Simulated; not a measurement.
**Two runs on Ta2O5**

System: Ta2O5 (7 atoms in the cell).
Method of run A: DFT, PBE, plane waves, PAW, no spin polarisation.

The structure derives from a Materials Project entry. The geometry comes from this level: r2SCAN (a point of a series of strains). Text and figures count atoms from 1; the logs count them from 0 in places.

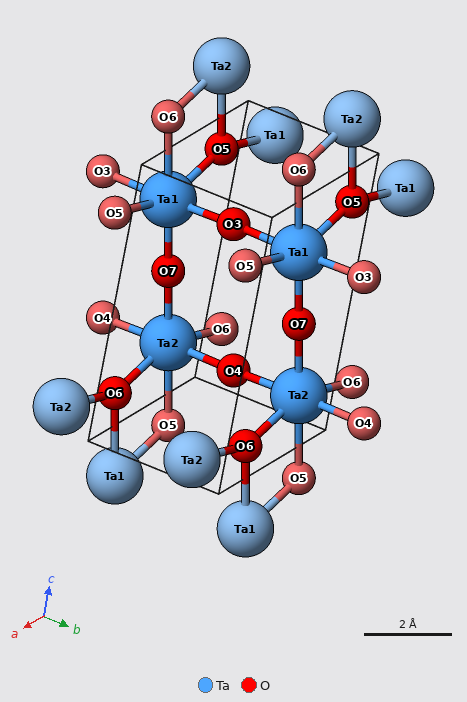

**Figure 1.** The input geometry (ball-and-stick view of the cell of the calculation, seen at an oblique angle; neighbours outside the cell are drawn fainter; atoms are numbered from 1 in the order of the input). Near neighbours in the crystal (not all of them lie inside the picture): Ta has 6 O at 1.90 to 2.19 Å; O has 2 Ta at 1.90 to 1.95 Å; O has 3 Ta at 2.00 to 2.19 Å.

The input, run A:
```yaml
crystal:
  lattice:
    - [3.8762181847, 0.0, -0.0297198955]
    - [0.0, 3.8964316526, 0.0]
    - [-1.8867823991, 0.0, 6.4927975442]
  atoms:
    - { symbol: Ta, position: [0.6465600008, 0.0, 0.7929876893] }
    - { symbol: Ta, position: [0.3534399992, 0.0, 0.2070123107] }
    - { symbol: O, position: [0.6497568276, 0.5, 0.7991978629] }
    - { symbol: O, position: [0.3502431724, 0.5, 0.2008021371] }
    - { symbol: O, position: [0.1845457729, 0.0, 0.8689355308] }
    - { symbol: O, position: [0.8154542271, 0.0, 0.1310644692] }
    - { symbol: O, position: [0.5, 0.0, 0.5] }
kpoints:
  mp_grid: { grid: [8, 6, 8] }
  band_path:
    path:
      - [0.0, 0.0, 0.0]
      - [0.0, 0.0, 0.5]
      - [0.4566462149, 0.0, 0.2716830376]
      - [0.5433537851, 0.0, -0.2716695807]
      - [0.0, -0.5, 0.0]
      - [0.5433537851, -0.5, -0.2716695807]
      - [0.4566462149, -0.5, 0.2716830376]
      - [0.0, -0.5, 0.5]
      - [0.5, 0.0, 6.7285e-06]
      - [0.5, 0.5, 0.5]
    npoints: 1
hamiltonian:
  xc: pbe
scf:
  occupations: { method: fermi_dirac, width: 0.02 }
  n_extra_bands: 5
output:
  forces: true
  stress: true
  eigenvalues: true
```

Launched with:
```bash
dft run input.yaml --threads 2 --pin off --max-ram 29491MiB --backend cpu --events-out ev --progress --plain --runs-dir out
```

Hardware: 2 threads of AMD EPYC (Zen 3), 1656 GiB of memory available, shared host.

Output, shortened to warnings, some set-up lines, iterations and results (run A):
```
Basis set: ecut = 420 eV, 1935 PW (Γ), exchange–correlation on 54×54×96 points (8 copies of the dense FFT grid, shifted against one another)
Symmetry: 4 space group operations
k-points: 136 of 384
Initial density: superposition of atomic densities (neutral atoms: chi_scale 0, normalization atom), corrected by the library's trained network
[...]
SCF iter   1: F=—  HF=-22709.182427 eV  |F-HF|=—  |Δ(HF+E_count)|=         —  Δρ=3.50e-3  dr2=7.92e-3  ethr=1.77e-3  ⟨swp⟩=5.8  Hψ=18914  notcnv=0
SCF iter   2: F=—  HF=-22709.182198 eV  |F-HF|=—  |Δ(HF+E_count)|=   2.29e-4  Δρ=1.47e-3  dr2=1.23e-3  ethr=1.42e-5  ⟨swp⟩=2.0  Hψ=8357  notcnv=0  defer=136
SCF iter   3: F=—  HF=-22709.182523 eV  |F-HF|=—  |Δ(HF+E_count)|=   3.25e-4  Δρ=7.70e-4  dr2=3.34e-4  ethr=2.20e-6  ⟨swp⟩=2.0  Hψ=6245  notcnv=0  defer=136
SCF iter   4: F=—  HF=-22709.182735 eV  |F-HF|=—  |Δ(HF+E_count)|=   2.12e-4  Δρ=1.87e-4  dr2=2.65e-5  ethr=5.96e-7  ⟨swp⟩=2.5  Hψ=7727  notcnv=0  defer=136
SCF iter   5: F=—  HF=-22709.181855 eV  |F-HF|=—  |Δ(HF+E_count)|=   8.81e-4  Δρ=9.03e-5  dr2=7.04e-6  ethr=4.74e-8  ⟨swp⟩=2.0  Hψ=7628  notcnv=0  defer=136
SCF iter   6: F=—  HF=-22709.181855 eV  |F-HF|=—  |Δ(HF+E_count)|=   7.66e-8  Δρ=1.90e-5  dr2=3.26e-7  ethr=1.26e-8  ⟨swp⟩=2.0  Hψ=6743  notcnv=0  defer=136
SCF iter   7: F=-22709.181855 eV  HF=-22709.181855 eV  |F-HF|=4.18e-9  |Δ(HF+E_count)|=   3.91e-7  Δρ=8.34e-6  dr2=6.36e-8  ethr=1.79e-10  ⟨swp⟩=9.0  Hψ=18817  notcnv=0
SCF 1 converged in 7 iterations: F = -22709.181855 eV  dr2 = 6.36e-8
NSCF: frozen V_eff on 10 k-points
SCF converged after 7 iterations
Free energy (F): -22709.181855 eV
Harris-Foulkes:  -22709.181855 eV  (|F-HF|=4.18e-9)
Internal energy: -22709.181855 eV  (E = F + TS)
E sigma→0 (E₀):  -22709.181855 eV
Fermi energy:    8.046487 eV
--- Per-component energies (eV) ---
  E_band       = -554.704902
  E_kinetic    = 1599.847399
  E_local      = -4441.119960  (includes V_loc(G=0)·N_el)
  E_nonlocal   = 268.310853
  E_hartree    = 1648.913904
  E_xc         = -802.496448
  E_vxc        = -874.132131  (∫ρ·V_xc dr)
  E_paw        = -17584.515506  (= ΣΔE_a)
  E_vpaw       = -405.452783  (= ΣTr[D̂ρ^β])
  E_aug_tail   = 0.012382  (compensation charges beyond the density's cutoff)
  E_ewald      = -3398.134480
  E_smearing   = -0.000000  (= −TS)
  E_closure    = 0.000000  (closes the sum)
  Σ components = -22709.181855   (vs F -22709.181855, Δ=0.00e0)
--- Forces (eV/Å), atoms counted from 1 ---
  atom   1  Ta     0.00058851     0.00000000     0.05501841
  atom   2  Ta    -0.00058851    -0.00000000    -0.05501841
  atom   3  O      0.00009587     0.00000000    -0.02788995
  atom   4  O     -0.00009587    -0.00000000     0.02788995
  atom   5  O     -0.00198113     0.00000000    -0.08446350
  atom   6  O      0.00198113    -0.00000000     0.08446350
  atom   7  O     -0.00000000     0.00000000     0.00000000
  max |Σ_I F_I| component: 1.39e-17 eV/Å
--- Stress (GPa, compression-positive) ---
        1.613165       0.000000       0.024408
        0.000000      -1.596799      -0.000000
        0.024408      -0.000000       5.038418
  P = ⅓ Tr σ = 1.6849 GPa (16.849 kbar)
```

The input of run B differs as follows (lines with − go, lines with + come):
```diff
-  xc: pbe
+  xc: r2scan
-  occupations: { method: fermi_dirac, width: 0.02 }
+  occupations: { method: fixed }
```

Predict how the results change.

The total energies belong to different methods, so their difference says nothing on which is more stable or more accurate. The gap on the mesh goes from 2.18 to 2.59 eV. The pressure goes from 1.68 to −3.47 GPa. The largest force goes from 0.084 to 0.001 eV/Å. The functional changes from PBE to r2SCAN. The SCF takes 9 iterations against 7. The default cutoff goes from 420 to 500 eV with the change. The plane waves at Γ go from 1935 to 2491. On the same kind of shared host run B took about 2.4 times as long.

Output, shortened to warnings, some set-up lines, iterations and results (run B):
```
Basis set: ecut = 500 eV, 2491 PW (Γ), exchange–correlation on 120×120×200 points (64 copies of the dense FFT grid, shifted against one another)
Symmetry: 4 space group operations
k-points: 136 of 384
Initial density: superposition of atomic densities (neutral atoms: chi_scale 0, normalization atom), corrected by the library's trained network
[...]
SCF iter   1: F=—  HF=-22739.980900 eV  |F-HF|=—  |Δ(HF+E_count)|=         —  Δρ=1.06e-2  dr2=1.30e-1  dr2_τ=4.51e-1  ethr=1.77e-3  ⟨swp⟩=4.8  Hψ=17130  notcnv=0  defer=329
SCF iter   2: F=—  HF=-22740.052056 eV  |F-HF|=—  |Δ(HF+E_count)|=   7.12e-2  Δρ=5.46e-3  dr2=1.26e-2  dr2_τ=6.83e-3  ethr=2.33e-4  ⟨swp⟩=2.1  Hψ=8570  notcnv=0  defer=375
SCF iter   3: F=—  HF=-22740.052654 eV  |F-HF|=—  |Δ(HF+E_count)|=   5.98e-4  Δρ=2.33e-3  dr2=3.76e-3  dr2_τ=3.97e-4  ethr=2.25e-5  ⟨swp⟩=2.8  Hψ=7042  notcnv=0  defer=407
SCF iter   4: F=—  HF=-22740.052675 eV  |F-HF|=—  |Δ(HF+E_count)|=   2.05e-5  Δρ=4.54e-4  dr2=1.62e-4  dr2_τ=2.97e-5  ethr=6.72e-6  ⟨swp⟩=2.0  Hψ=6562  notcnv=0  defer=408
SCF iter   5: F=—  HF=-22740.052693 eV  |F-HF|=—  |Δ(HF+E_count)|=   1.88e-5  Δρ=1.72e-4  dr2=3.47e-5  dr2_τ=3.34e-6  ethr=2.89e-7  ⟨swp⟩=2.0  Hψ=7072  notcnv=0  defer=349
SCF iter   6: F=—  HF=-22740.052702 eV  |F-HF|=—  |Δ(HF+E_count)|=   8.41e-6  Δρ=6.12e-5  dr2=5.03e-6  dr2_τ=3.02e-7  ethr=6.19e-8  ⟨swp⟩=2.1  Hψ=6401  notcnv=0  defer=136
SCF iter   7: F=—  HF=-22740.052704 eV  |F-HF|=—  |Δ(HF+E_count)|=   2.21e-6  Δρ=3.72e-5  dr2=1.20e-6  dr2_τ=1.45e-7  ethr=8.99e-9  ⟨swp⟩=2.0  Hψ=6920  notcnv=0  defer=136
SCF iter   8: F=—  HF=-22740.052704 eV  |F-HF|=—  |Δ(HF+E_count)|=   1.30e-7  Δρ=1.24e-5  dr2=1.86e-7  dr2_τ=1.34e-8  ethr=2.15e-9  ⟨swp⟩=2.0  Hψ=6908  notcnv=0  defer=136
SCF iter   9: F=-22740.052704 eV  HF=-22740.052704 eV  |F-HF|=2.27e-8  |Δ(HF+E_count)|=   1.56e-7  Δρ=3.40e-6  dr2=1.67e-8  dr2_τ=9.85e-10  ethr=1.79e-10  ⟨swp⟩=11.5  …
SCF 1 converged in 9 iterations: F = -22740.052704 eV  dr2 = 1.67e-8
NSCF: frozen V_eff on 10 k-points
SCF converged after 9 iterations
Free energy (F): -22740.052704 eV
Harris-Foulkes:  -22740.052704 eV  (|F-HF|=2.27e-8)
Internal energy: -22740.052704 eV  (E = F + TS)
E sigma→0 (E₀):  -22740.052704 eV
Fermi energy:    6.550522 eV
--- Per-component energies (eV) ---
  E_band       = -610.052457
  E_kinetic    = 1605.065007
  E_local      = -4440.359958  (includes V_loc(G=0)·N_el)
  E_nonlocal   = 265.089799
  E_hartree    = 1648.700519
  E_xc         = -772.537606
  E_vxc        = -967.494253  (∫ρ·V_xc dr)
  E_paw        = -17646.209048  (= ΣΔE_a)
  E_vpaw       = -425.989388  (= ΣTr[D̂ρ^β])
  E_aug_tail   = 0.005327  (compensation charges beyond the density's cutoff)
  E_vtau       = 56.228167  (kinetic-family band-sum trace: ∫τ·v_τ [+ j·A + Jᵃ·Aᵃ] dr)
  E_ewald      = -3398.134480
  E_core_change = -1.672265  (= ΣΔE_core)
  E_smearing   = -0.000000  (= −TS)
  E_closure    = 0.000000  (closes the sum)
  Σ components = -22740.052704   (vs F -22740.052704, Δ=0.00e0)
--- Forces (eV/Å), atoms counted from 1 ---
  atom   1  Ta     0.00001278     0.00000000    -0.00001464
  atom   2  Ta    -0.00001278    -0.00000000     0.00001464
  atom   3  O      0.00016525     0.00000000     0.00094207
  atom   4  O     -0.00016525    -0.00000000    -0.00094207
  atom   5  O     -0.00120671     0.00000000    -0.00042936
  atom   6  O      0.00120671    -0.00000000     0.00042936
  atom   7  O     -0.00000000     0.00000000     0.00000000
  max |Σ_I F_I| component: 5.42e-20 eV/Å
--- Stress (GPa, compression-positive) ---
       -2.998218       0.000000       0.020362
        0.000000      -7.406871      -0.000000
        0.020367      -0.000000      -0.002101
  P = ⅓ Tr σ = -3.4691 GPa (-34.691 kbar)
```

The two runs side by side:

```csv
quantity,run A,run B
outcome,converged,converged
free energy per atom (eV),−3244.1688,−3248.5790
gap on the mesh (eV),2.18,2.59
pressure (GPa),1.68,−3.47
largest force (eV/Å),0.084,0.001
SCF iterations,7,9
irreducible k-points,136,136
plane waves at Γ,1935,2491
wall time (shared host),9 s,21 s
```

For both runs: Spin–orbit coupling is left out, which matters for Ta.
